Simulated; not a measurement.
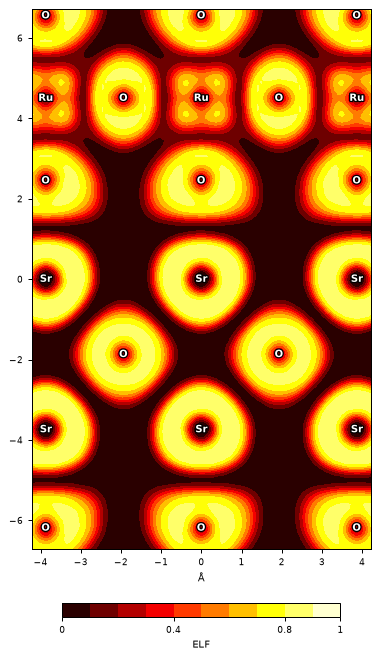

Figure 1: Sr$_{2}$RuO$_{4}$. Electron localisation function on the (100) plane of the conventional cell.

Space group I4/mmm; computed without spin polarisation.

Theory: DFT, r2SCAN, PAW, plane waves, scalar-relativistic.

In a PAW calculation such maps are meaningful between the atoms, not at the nuclei.

```
CELL_PARAMETERS angstrom
3.86940 0.00000 0.00000
0.00000 3.86940 0.00000
0.00000 0.00000 12.74600
ATOMIC_POSITIONS crystal
Sr 0.00000 0.00000 0.14680
Sr 0.50000 0.50000 0.64680
Sr 0.50000 0.50000 0.35320
Sr 0.00000 0.00000 0.85320
Ru 0.50000 0.50000 0.00000
Ru 0.00000 0.00000 0.50000
O 0.00000 0.50000 0.00000
O 0.50000 0.00000 0.50000
O 0.50000 0.00000 0.00000
O 0.00000 0.50000 0.50000
O 0.00000 0.00000 0.33890
O 0.50000 0.50000 0.83890
O 0.50000 0.50000 0.16110
O 0.00000 0.00000 0.66110
```

### Interpret the plot.

Atoms in the plane: Sr, Ru and O.
Ru–O (1.93 Å): the ELF peaks at about 0.80 in the valence shell of O, 0.6 Å from its nucleus, and is about 0.15 at the midpoint: no localised pair shows between them.
Sr–O (2.45 Å): the ELF peaks at about 0.80 in the valence shell of O, 0.6 Å from its nucleus, and drops to about 0.05 between the two atoms (no shared electron pair shows on this line).
Ru–O (2.05 Å): the ELF peaks at about 0.80 in the valence shell of O, 0.6 Å from its nucleus, and is about 0.20 at the midpoint (no localised pair shows between them).
Sr–O (2.69 Å): the ELF is about 0.05 at the midpoint: no localised pair shows between them.
The features right at Sr and Ru lie inside the PAW spheres, where the map follows smoothed inner orbitals and isn't to be read closely.

### Does the calculation give a band gap?

It has no gap at the Fermi level in this calculation; for some compounds with open d or f shells that is a failure of the functional, or of the magnetic order tried, and not a property.

Run time: the run behind this (7 atoms in its input) took 16 s on 2 threads of Arm Neoverse V1, with a peak memory of 0.71 GiB. The command was `dft run input.yaml --threads 2 --pin off --max-ram 5120MiB --backend cpu --events-out ev --progress --plain --runs-dir out`. The host was shared, so the time is rough. The program was a development build.
